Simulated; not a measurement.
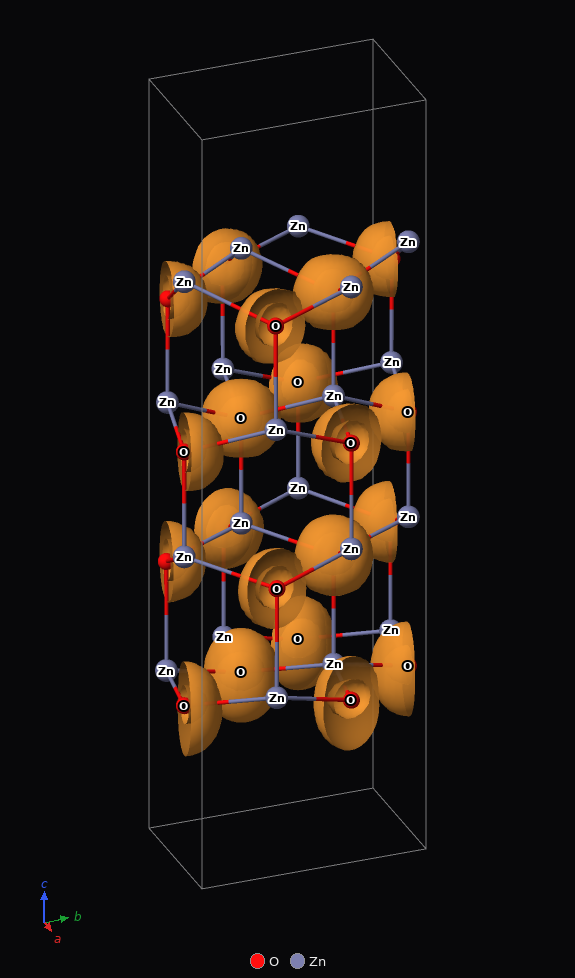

ZnO (slab). Isosurface of the ELF at 0.75 (orange), seen slightly off an axis. Only the valence region is drawn (cores and ρ < 0.01 e/Å³ removed). Sticks mark near contacts.

Not relaxed (largest force 1.4 eV/Å).

These are results of an electronic-structure code, DFT PBE, scalar-relativistic, plane waves, PAW, not measurements.

In a PAW calculation such maps are meaningful between the atoms, not at the nuclei.

Question: Where are the electrons localised?

Answer: The ELF exceeds this value in twelve regions wrapped around O (the valence shell of each), counted in one cell of 24 atoms. Counts are for one cell; the picture repeats the cell along the surface.

Values along some short contacts:
Zn–O (1.92 Å): the ELF peaks at about 0.80 in the valence shell of O, 0.6 Å from its nucleus, and is about 0.30 at the midpoint (no shared electron pair shows on this line). Zn–O (1.96 Å): the ELF peaks at about 0.85 in the valence shell of O, 0.6 Å from its nucleus, and is about 0.25 at the midpoint: no localised pair shows between them.

Time and hardware: the PBE single point behind this (24 atoms in its input) took 12 s (wall time) on 8 threads of Intel Xeon 6975P-C (Granite Rapids), with a peak memory of 3.7 GiB. The host was shared, so the time is rough. The program was a development build.
